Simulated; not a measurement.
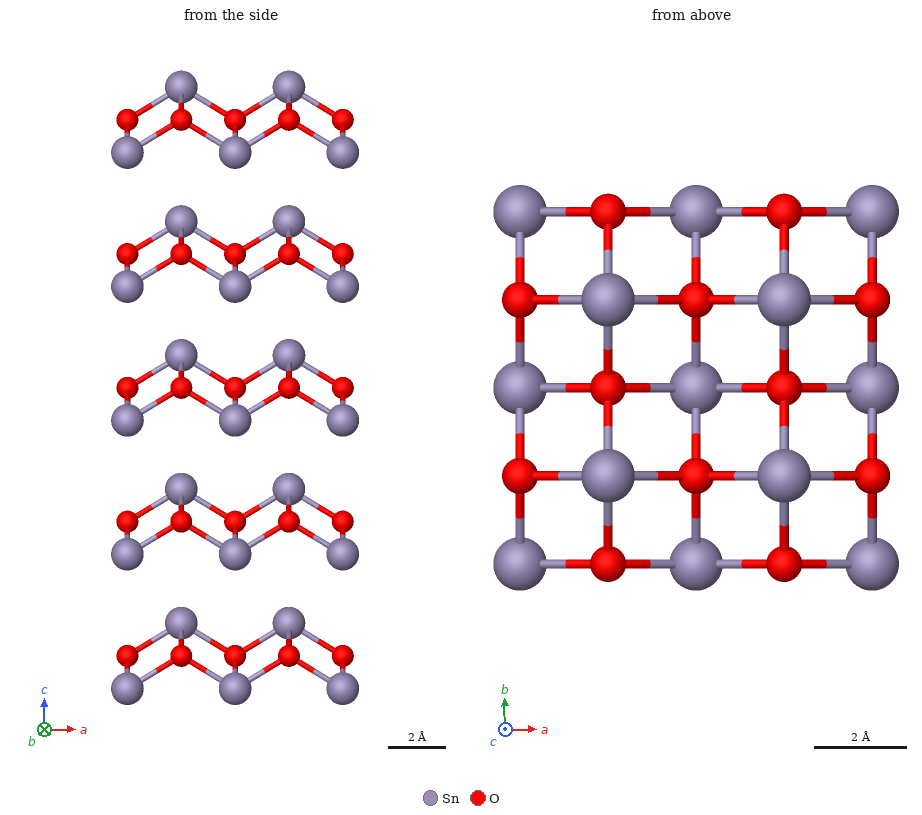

A ball-and-stick picture of a periodic slab, seen from the side and from above. The surface normal points up in side views; the vacuum is left out. 2×2 cells are drawn in the plane, with atoms at the edges repeated.

The cell holds 10 Sn, 10 O. The slab was cut from bulk SnO (Cmce).

### Which species face the vacuum on either side?

The top face ends in Sn, the bottom face in Sn. The two faces are alike.

### How far apart are the outermost atoms along the normal?

About 21 Å from the lowest to the highest atom.

### Index the surface.

(0 0 1).

Method used: DFT PBE+D3(BJ), scalar-relativistic, plane waves, PAW. It ran with plane waves up to 420 eV, a 9×9×1 k-point grid, Gaussian smearing of 0.1 eV, no spin polarisation.

### How do the band edges align with the vacuum level on the upper side?

The valence edge lies 4.18 eV below it (ionisation potential) and the conduction edge 3.84 eV (electron affinity). These are Kohn-Sham band edges, only estimates of the true removal and addition energies, and on cut faces they can belong to dangling-bond states in place of the bulk bands.

Provenance: a structure based on an entry of the Crystallography Open Database, from which, or from its relaxed cell, a slab was cut. The atoms were relaxed in a fixed cell with DFT PBE+D3(BJ), scalar-relativistic, plane waves, PAW.

The PBE+D3(BJ) relaxation behind this (20 atoms in its input) needed 12 min of wall time on 2 threads of Arm Neoverse V2, with a peak memory of 1.7 GiB. Command: `dft run input.yaml --threads 2 --pin off --max-ram 5120MiB --backend cpu --events-out ev --progress --plain --runs-dir out`. The host was shared with other jobs. The program was a development build.
